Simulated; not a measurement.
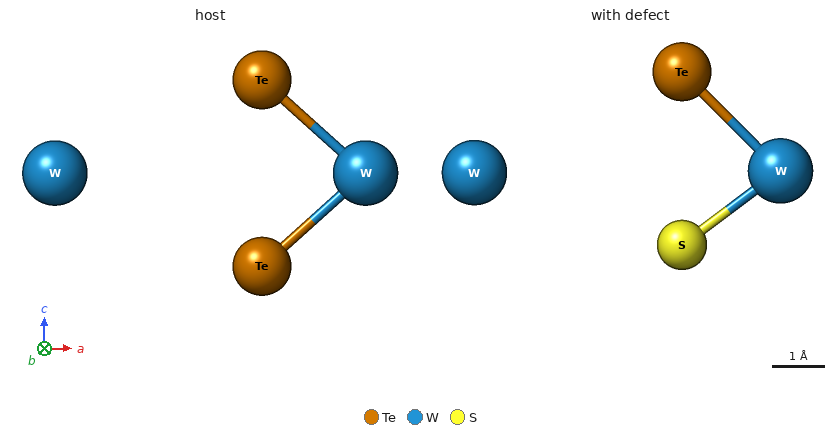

Left: perfect Te2W. Right: the same region with one point defect, after relaxing the atoms in a supercell of 36 sites. Style: ball-and-stick. Shown: the atoms within 4.6 Å of one point, in a slice 3.4 Å thick across the line of sight, along the b axis.

The calculation used an electronic-structure code, DFT PBE+D3(BJ), scalar-relativistic, plane waves, PAW. Set-up: plane-wave cutoff 420 eV; k-point mesh 2 × 2 × 2; occupations gaussian; smearing width 0.01 eV; no spin polarisation. The cell is small and the k-mesh coarse, so the numbers are rough. The axes drawn are those of the host's conventional cell.

**Which defect is it?**

A tellurium atom is replaced by sulfur.

The charge state of the cell is 0.

**What does the relaxation do around it?**

In the host the Te atom has 3 W at 2.73 Å; the S atom ends with 3 W at 2.41 Å. Of the host's atoms, a tellurium atom moves furthest from its site, by 0.16 Å. The S atom itself moves about 0.42 Å from where it was put, the exact value depending on how a shift of the host is counted.

Wall times with 36 atoms in the input, where recorded: PBE+D3(BJ) single point, 51 s on 4 threads of Arm Neoverse V2; PBE+D3(BJ) relaxation, 7.6 min on 4 threads of Intel Xeon 6975P-C (Granite Rapids). The times give a sense of scale, and aren't a controlled comparison. The machines were shared, and the program was a development build.
